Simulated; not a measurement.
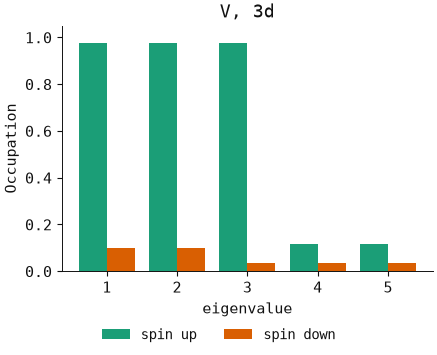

Eigenvalues of the local occupation matrix of the d shell (Löwdin-orthogonalised atomic projectors).

System: ZrVF₆, space group Fm-3m (No. 225), 8 atoms in the cell, ZrVF6 type.

```
Zr V F
1.0
     0.00000    4.06050    4.06050
     4.06050    0.00000    4.06050
     4.06050    4.06050    0.00000
Zr V F
1 1 6
Direct
  0.00000 0.00000 0.00000
  0.50000 0.50000 0.50000
  0.24575 0.75425 0.24575
  0.24575 0.75425 0.75425
  0.75425 0.24575 0.75425
  0.75425 0.24575 0.24575
  0.24575 0.24575 0.75425
  0.75425 0.75425 0.24575
```

Level of theory: DFT PBE+U, scalar-relativistic, plane waves, PAW, Ueff = 1 eV on V d, spin-polarised, 4×4×4 k mesh, 420 eV cutoff.

### How many states of the shell are filled, counting eigenvalues over 0.6?

Counting eigenvalues over 0.6 as filled, V has 3 filled d states (d³), 3 up and 0 down; the eigenvalues sum to 3.5. The small eigenvalues come from mixing with neighbours' orbitals.

Start of the run: from atoms, default search. Such runs often end in metastable states, so this need not be the lowest one. The atoms aren't at rest in this cell (largest force 0.5 eV/Å), so the relaxed material can differ.

Time and hardware: the run behind this (8 atoms in its input) took 4.2 s of wall time on 4 threads of Arm Neoverse V1, with a peak memory of 0.57 GiB. Command: `dft run input.yaml --threads 4 --pin off --max-ram 6144MiB --backend cpu --events-out ev --progress --plain --runs-dir out`. The host was shared, so the time is rough. The program was a development build.
